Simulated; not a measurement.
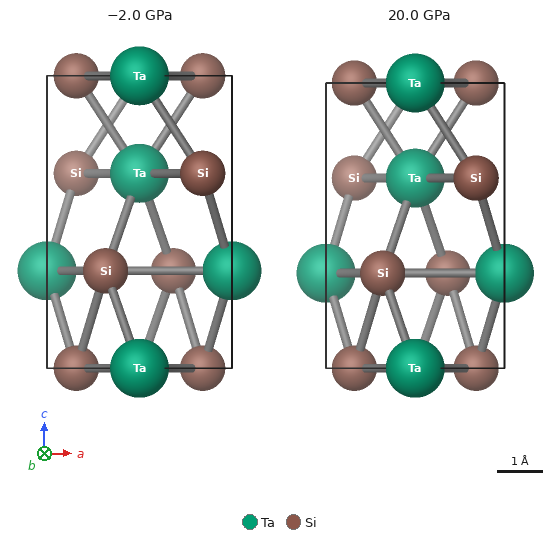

Solid TaSi2 (set up in P6_422), relaxed (cell and atoms) at several target pressures. The picture shows the first and the last member. The picture is a ball-and-stick view of the cell of the calculation, seen along the b axis.

Computed with an electronic-structure code: DFT r2SCAN, scalar-relativistic, plane waves, PAW. Set-up: plane-wave cutoff 500 eV; k-point mesh 12 × 12 × 6; occupations gaussian; smearing width 0.1 eV; no spin polarisation; cell and atoms relaxed; force threshold 0.008 eV/Å.

```csv
pressure (GPa),volume (Å³/atom),a (Å),c (Å)
−2.0,14.564,4.799,6.573
0.0,14.411,4.780,6.555
2.0,14.266,4.762,6.539
5.0,?,?,?
10.0,13.753,4.697,6.478
20.0,13.225,4.630,6.411
```

Fill in the missing row.

Murnaghan's form V = V₀(1 + B′P/B₀)^(−1/B′), with V₀ = 14.411 Å³ from the row at zero pressure, fits the other rows with B₀ = 194 GPa and B′ = 4.15 (largest miss 0.001 Å³). At 5.0 GPa it gives 14.411 × (1 + 4.15 × 5.0/194)^(−1/4.15) = 14.062 Å³ per atom. The calculation gives 14.062 Å³/atom (a = 4.736 Å, c = 6.515 Å). The estimate is right to the digits shown. From the first member to the last: Si–Ta 2.840 → 2.737 Å, Ta–Ta 3.249 → 3.151 Å, Si–Ta 2.736 → 2.642 Å.

The whole series:

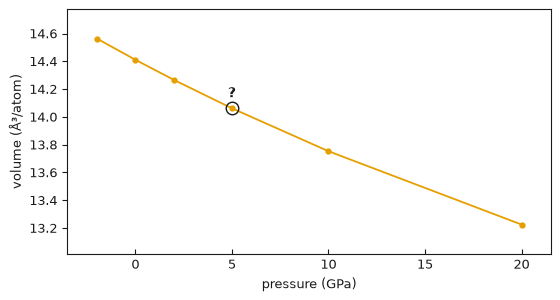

Whether another phase lies lower wasn't checked.

Run times: 6 of the runs behind this (inputs of 9 atoms) took 3.2 to 9.1 min of wall time each (median 3.7 min), on 2 threads of AMD EPYC (Zen 3) or Intel Xeon at 2.5 GHz (Skylake/Cascade Lake). For example: r2SCAN cell relaxation, 9.1 min. The hosts were shared, so the times are rough. The program was a development build.
